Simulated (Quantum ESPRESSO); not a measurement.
AlAu: band-structure run (part 2 of 2)

Continued. System: AlAu (Pm-3m, 2 atoms in the cell). Method: Kohn-Sham DFT of a periodic cell, PBEsol, GBRV 1.5 PBEsol, no spin polarisation (Quantum ESPRESSO 7.5); cutoff 612.26 eV, 8×8×8 k-mesh, fermi-dirac of 0.05 eV. The structure derives from a Materials Project entry.

Geometry of the input (Å; fractional positions):
```
3.2239  0.0000  0.0000
0.0000  3.2239  0.0000
0.0000  0.0000  3.2239
Au 0.5000  0.5000  0.5000
Al 0.0000  0.0000  0.0000
```

Log, continued:
```
     iteration #  4     ecut=    45.00 Ry     beta= 0.50
     Davidson diagonalization with overlap
     ethr =  1.09E-05,  avg # of iterations =  4.1

     total energy              =    -121.45280466 Ry
     estimated scf accuracy    <       0.00065555 Ry

     iteration #  5     ecut=    45.00 Ry     beta= 0.50
     Davidson diagonalization with overlap
     ethr =  4.68E-06,  avg # of iterations =  1.1

     total energy              =    -121.45282812 Ry
     estimated scf accuracy    <       0.00008730 Ry

     iteration #  6     ecut=    45.00 Ry     beta= 0.50
     Davidson diagonalization with overlap
     ethr =  6.24E-07,  avg # of iterations =  2.2

     total energy              =    -121.45283938 Ry
     estimated scf accuracy    <       0.00000656 Ry

     iteration #  7     ecut=    45.00 Ry     beta= 0.50
     Davidson diagonalization with overlap
     ethr =  4.69E-08,  avg # of iterations =  2.8

     total energy              =    -121.45284306 Ry
     estimated scf accuracy    <       0.00000059 Ry

     iteration #  8     ecut=    45.00 Ry     beta= 0.50
     Davidson diagonalization with overlap
     ethr =  4.24E-09,  avg # of iterations =  2.5

     total energy              =    -121.45284320 Ry
     estimated scf accuracy    <       0.00000009 Ry

     iteration #  9     ecut=    45.00 Ry     beta= 0.50
     Davidson diagonalization with overlap
     ethr =  6.51E-10,  avg # of iterations =  2.1

     total energy              =    -121.45284323 Ry
     estimated scf accuracy    <          8.6E-10 Ry

     iteration # 10     ecut=    45.00 Ry     beta= 0.50
     Davidson diagonalization with overlap
     ethr =  6.15E-12,  avg # of iterations =  4.9

     End of self-consistent calculation

          k = 0.0000 0.0000 0.0000 (  1189 PWs)   bands (ev):

     1.1776   5.9206   5.9206   7.8035   7.8035   7.8035  15.3243  15.3243
    15.3243  19.0735  19.9166  19.9166  29.2087

          k = 0.0000 0.0000 0.1250 (  1177 PWs)   bands (ev):

     1.4312   5.9682   6.0126   7.6528   7.6528   7.8194  13.6793  15.7141
    15.7141  19.5173  19.6664  21.5910  27.0081

          k = 0.0000 0.0000 0.2500 (  1153 PWs)   bands (ev):

     2.1648   6.0870   6.1669   7.3237   7.3237   7.8581  11.3457  16.7604
    16.7604  19.0832  19.9196  24.4731  24.4736

          k = 0.0000 0.0000 0.3750 (  1165 PWs)   bands (ev):

     3.2746   5.9499   6.2112   7.0321   7.0321   7.8972   9.7024  18.2469
    18.2469  18.5268  20.5830  22.1684  22.1684

          k = 0.0000 0.0000-0.5000 (  1166 PWs)   bands (ev):

     4.2111   5.3052   6.2645   6.9201   6.9201   7.9136   9.2025  18.3033
    19.7876  19.7876  20.3683  20.3683  21.4613

          k = 0.0000 0.1250 0.1250 (  1163 PWs)   bands (ev):

     1.6819   6.0306   6.0981   7.4835   7.6417   7.7033  13.9155  14.1335
    16.0928  19.5565  21.5395  21.6361  25.1833

          k = 0.0000 0.1250 0.2500 (  1153 PWs)   bands (ev):

     2.4040   6.1215   6.2774   7.1663   7.3457   7.7245  11.6548  14.9050
    17.1089  19.2697  21.7670  22.8349  24.4036

          k = 0.0000 0.1250 0.3750 (  1153 PWs)   bands (ev):

     3.4924   5.8530   6.3318   7.0615   7.1344   7.7690   9.8692  16.1214
    18.5490  18.6550  20.8279  22.2271  22.4066

          k = 0.0000 0.1250-0.5000 (  1160 PWs)   bands (ev):

     4.4777   5.1367   6.3769   6.9517   7.1990   7.7879   9.2124  17.3373
    17.7230  20.0000  20.2672  20.2776  23.2674

          k = 0.0000 0.2500 0.2500 (  1165 PWs)   bands (ev):

     3.0772   6.0375   6.6396   6.9440   7.3607   7.4666  12.2011  12.7032
    18.0181  18.6627  21.2716  23.7874  24.7287

          k = 0.0000 0.2500 0.3750 (  1154 PWs)   bands (ev):

     4.0285   5.6815   6.7488   7.1334   7.3486   7.4815  10.3099  13.6970
    17.0384  19.1930  20.7948  22.5190  24.5108

          k = 0.0000 0.2500-0.5000 (  1134 PWs)   bands (ev):

     4.8253   5.1654   6.7585   7.0296   7.5047   7.8513   9.2329  14.9850
    15.4843  20.0114  20.6829  21.6373  24.2462

          k = 0.0000 0.3750 0.3750 (  1155 PWs)   bands (ev):

     4.4750   5.7136   7.1895   7.2369   7.5438   7.5490  10.4011  12.1911
    15.0828  19.6343  21.5224  23.1946  23.9435

          k = 0.0000 0.3750-0.5000 (  1142 PWs)   bands (ev):

     4.5782   5.8269   7.1098   7.2453   7.6279   8.6170   9.2226  12.5521
    13.8905  19.7412  21.9420  23.6254  23.6361

          k = 0.0000-0.5000-0.5000 (  1132 PWs)   bands (ev):

     4.4867   6.0480   7.1437   7.1437   8.6244   9.0299   9.0299  11.2465
    13.1903  19.6257  23.2746  23.2746  23.9452

          k = 0.1250 0.1250 0.1250 (  1168 PWs)   bands (ev):

     1.9291   6.1424   6.1424   7.4532   7.5355   7.5355  14.1003  14.4895
    14.4895  21.3173  21.3173  22.0217  24.7635

          k = 0.1250 0.1250 0.2500 (  1156 PWs)   bands (ev):

     2.6384   6.2562   6.2970   7.1702   7.2167   7.5725  11.9631  15.0316
    15.4000  20.6392  21.6271  22.9794  23.8260

          k = 0.1250 0.1250 0.3750 (  1159 PWs)   bands (ev):

     3.7001   5.8874   6.3932   6.8313   7.4223   7.6270  10.0694  16.2008
    16.5567  19.6211  19.7198  22.7550  23.1677

          k = 0.1250 0.1250-0.5000 (  1164 PWs)   bands (ev):

     4.7445   5.0724   6.4849   6.6674   7.6500   7.7049   9.2357  17.3485
    17.6310  17.8977  18.8715  22.3876  23.3373

          k = 0.1250 0.2500 0.2500 (  1154 PWs)   bands (ev):

     3.2921   6.1993   6.6111   6.9836   7.2298   7.3249  12.5983  12.9050
    16.0217  19.3997  21.9236  23.0741  23.1357

          k = 0.1250 0.2500 0.3750 (  1155 PWs)   bands (ev):

     4.1972   5.8554   6.6466   6.8558   7.3563   7.6864  10.5975  13.9398
    16.9988  17.4221  20.5170  22.6953  23.8902

          k = 0.1250 0.2500-0.5000 (  1144 PWs)   bands (ev):

     4.8844   5.4228   6.5691   6.8198   7.3895   8.4519   9.2949  15.3412
    15.5475  17.9548  19.4396  22.5038  24.5428

          k = 0.1250 0.3750 0.3750 (  1156 PWs)   bands (ev):

     4.5921   5.9257   6.7602   6.8494   7.8010   7.9501  10.8520  12.3321
    15.1927  17.9099  21.0277  22.0812  23.7067

          k = 0.1250 0.3750-0.5000 (  1144 PWs)   bands (ev):

     4.6822   6.0753   6.6345   6.8572   7.9128   9.2554   9.4069  12.8414
    13.8547  18.3828  20.7329  21.8989  24.7355

          k = 0.1250-0.5000-0.5000 (  1156 PWs)   bands (ev):

     4.5992   6.3567   6.6812   6.6812   8.6310   9.7081   9.7081  11.3222
    13.0906  18.5852  21.6054  21.6054  23.7020

          k = 0.2500 0.2500 0.2500 (  1166 PWs)   bands (ev):

     3.8660   6.4511   6.4511   7.1114   7.1481   7.1481  13.4029  13.6093
    13.6093  19.1894  20.7089  20.7089  25.5118

          k = 0.2500 0.2500 0.3750 (  1160 PWs)   bands (ev):

     4.5753   6.1773   6.2086   7.1226   7.2102   7.9906  11.3110  14.3012
    14.9866  17.3814  18.5350  21.2074  25.3388

          k = 0.2500 0.2500-0.5000 (  1140 PWs)   bands (ev):

     4.9799   5.9263   6.1027   7.1317   7.2551   9.3925   9.4590  15.1645
    16.0910  16.5356  16.7294  21.5457  24.7172

          k = 0.2500 0.3750 0.3750 (  1149 PWs)   bands (ev):

     4.8721   5.9713   6.1602   7.1617   7.9684   8.4705  11.9597  12.6479
    15.0947  16.1757  18.6738  19.6876  23.1968

          k = 0.2500 0.3750-0.5000 (  1152 PWs)   bands (ev):

     4.9487   5.9855   6.0440   7.1810   8.1291   9.8679  10.3747  13.6618
    13.6797  16.8111  17.8161  20.0255  22.0139

          k = 0.2500-0.5000-0.5000 (  1140 PWs)   bands (ev):

     4.8949   6.0124   6.0124   7.1957   8.6471  11.0201  11.0201  11.5967
    12.7669  17.1601  19.2937  19.2937  20.0925

          k = 0.3750 0.3750 0.3750 (  1136 PWs)   bands (ev):

     5.1339   5.7405   5.7405   8.0492   8.0492   9.3154  12.8364  13.3909
    13.3909  15.9853  17.5295  17.5295  20.7948

          k = 0.3750 0.3750-0.5000 (  1138 PWs)   bands (ev):

     5.2085   5.5923   5.6893   8.0749   8.3281  10.6977  11.4870  13.1358
    14.5144  15.5275  16.1699  18.2122  19.2812

          k = 0.3750-0.5000-0.5000 (  1128 PWs)   bands (ev):

     5.2355   5.5539   5.5539   8.2029   8.6632  12.2952  12.2983  12.4915
    12.4915  16.3191  16.7943  17.2222  17.2222

          k =-0.5000-0.5000-0.5000 (  1088 PWs)   bands (ev):

     5.3944   5.3944   5.3944   8.6699   8.6699  12.0564  13.4433  13.4433
    13.4433  14.6402  16.0707  16.0707  16.0707

     the Fermi energy is    12.5185 ev

!    total energy              =    -121.45284323 Ry
     estimated scf accuracy    <          2.0E-10 Ry
     smearing contrib. (-TS)   =      -0.00055061 Ry
     internal energy E=F+TS    =    -121.45229263 Ry

     The total energy is F=E-TS. E is the sum of the following terms:
     one-electron contribution =      -0.07350910 Ry
     hartree contribution      =      14.02998995 Ry
     xc contribution           =     -66.17846986 Ry
     ewald contribution        =     -69.23030362 Ry

     convergence has been achieved in  10 iterations

     Forces acting on atoms (cartesian axes, Ry/au):

     atom    1 type  1   force =     0.00000000    0.00000000    0.00000000
     atom    2 type  2   force =     0.00000000    0.00000000    0.00000000

     Total force =     0.000000     Total SCF correction =     0.000000

     Computing stress (Cartesian axis) and pressure

          total   stress  (Ry/bohr**3)                   (kbar)     P=      -53.37
  -0.00036278   0.00000000   0.00000000          -53.37        0.00        0.00
   0.00000000  -0.00036278   0.00000000            0.00      -53.37        0.00
   0.00000000   0.00000000  -0.00036278            0.00        0.00      -53.37

=------------------------------------------------------------------------------=
   JOB DONE.
=------------------------------------------------------------------------------=
```

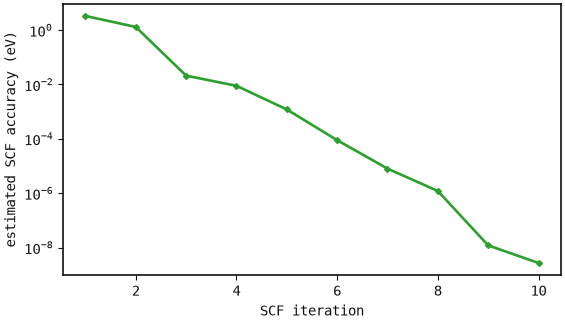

Fig. 1: Convergence of the self-consistent field: estimated SCF accuracy against the iteration. The field takes 10 iterations in all.

The PBEsol band structure behind this (2 atoms in its input) needed 18 s (wall time) on 2 MPI ranks of Arm Neoverse V1. The host was shared, so the time is rough.
